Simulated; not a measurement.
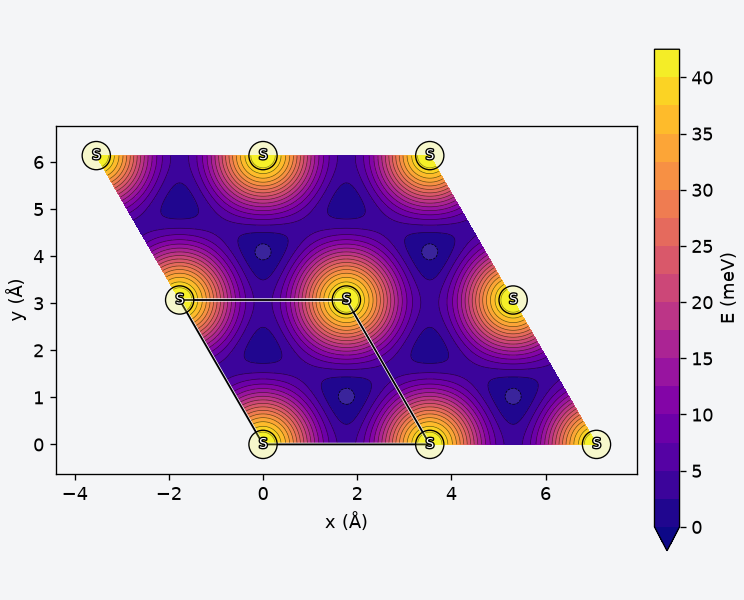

CO on a two-dimensional sheet of PtS₂ (1T type) (3 atoms of substrate and one adsorbate in a 1 × 1 cell). CO (O end down) is moved over the surface cell at a fixed height above a rigid substrate; the origin of the map has the adsorbate above S3; the height is held at 3.20 Å. Places are given modulo a cell vector. The map is drawn in real space over the plane of the surface. Grid: 6 × 6 points; 10 points were computed and 26 follow by symmetry. All energies are given in meV relative to the lowest grid point. With one adsorbate in each 1 × 1 cell, its nearest image is 3.5 Å away, so neighbouring adsorbates interact. At a fixed height the lowest place need not be the adsorption site. Method: DFT PBE+D3(BJ), scalar-relativistic, plane waves, PAW. Settings: cutoff 420 eV, k-mesh 9×9×1, gaussian smearing 0.05 eV, no spin polarisation.

The picture shows filled contours, labelled circles for the atoms of the top layer and small ones for the second layer, the outline of one cell of the 2 × 2 shown. Between grid points the surface is interpolated.

The lowest grid point is at a threefold hollow over a second-layer Pt atom, (4/6, 2/6) of the cell vectors. A higher local minimum lies near a threefold hollow over a third-layer S atom, (2/6, 4/6) of the cell vectors (1.1 meV above the lowest at that grid point). The highest grid point, the top site over a surface S atom, (0/6, 0/6) of the cell vectors, lies 42.2 meV above the lowest. On the interpolated surface the easiest way out of the lowest well to the well at a threefold hollow over a third-layer S atom, (2/6, 4/6) of the cell vectors passes a barrier of about 4 meV.

The scan is repeated with another setting: the height is held at 3.40 Å; all else is set up alike.

What will the new map look like?

The lowest place stays at a threefold hollow over a second-layer Pt atom, (4/6, 2/6) of the cell vectors. The span from the lowest to the highest grid point shrinks from 42.2 to 20.4 meV. The easiest pass out of the lowest well goes from about 4 to about 2.1 meV on the interpolated surfaces. Higher wells of the new map: a threefold hollow over a third-layer S atom, (2/6, 4/6) of the cell vectors, 0.8 meV up (that grid point lay 1.1 meV up before).

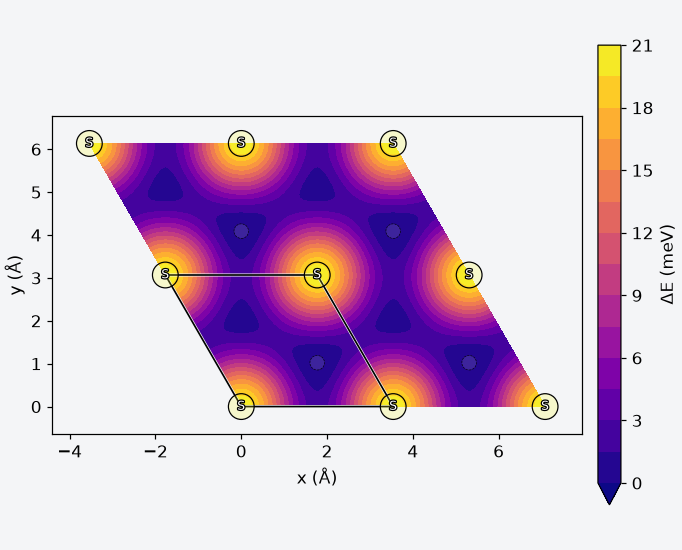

The map after the change, on a colour scale of its own. In the figure: filled contours, labelled circles for the atoms of the top layer and small ones for the second layer, the outline of one cell of the 2 × 2 shown. Between grid points the surface is interpolated.

PAW datasets: the set soft_1.

Cost: of two timed runs behind this (inputs of 5 atoms), the shorter took 2.1 min of wall time and the longer 3 min, on one thread of Arm Neoverse V2 or Intel Xeon 6975P-C (Granite Rapids). Launch command: `dft run input.yaml --threads 1 --pin off --max-ram 3072MiB --backend cpu --events-out ev --progress --plain --runs-dir out`. The hosts were shared with other jobs. The program was a development build.
